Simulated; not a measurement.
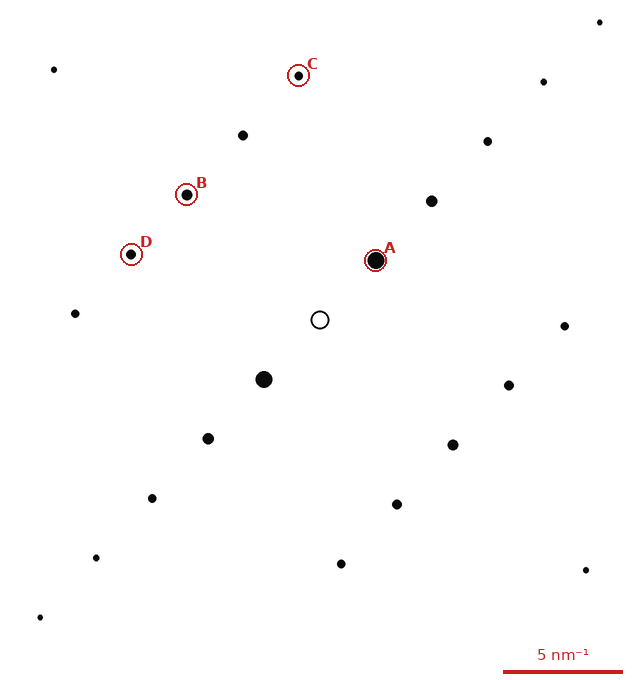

The pattern is a kinematic simulation for 300 kV electrons (no multiple scattering; isotropic B = 1 Å²). The zone axis points towards the electron source and the pattern is seen from the source side.

The sample is Sr, space group Fm-3m (No. 225), a = 5.81 Å. Structure: the geometry relaxed with the program, DFT, LDA (PW92), plane waves (420 eV) with PAW, scalar-relativistic.

Spot A is indexed 0 0 -2 and spot B -2 4 0.

Index the other marked spots.

C = 2A + B = -2 4 -4 (d = 0.968 Å). D = −A + B = -2 4 2 (d = 1.185 Å).

Which zone axis is this?

The cross product of A and B is parallel to [210]; every spot obeys hu + kv + lw = 0.

What are the spacings of A and B and the angle between them?

d(A) = 2.903 Å, d(B) = 1.298 Å, and the angle is 90.0°.

Run time: a run of the calculation behind this needed 1.1 s (wall time) on 4 threads (processor not recorded). The program was a development build.
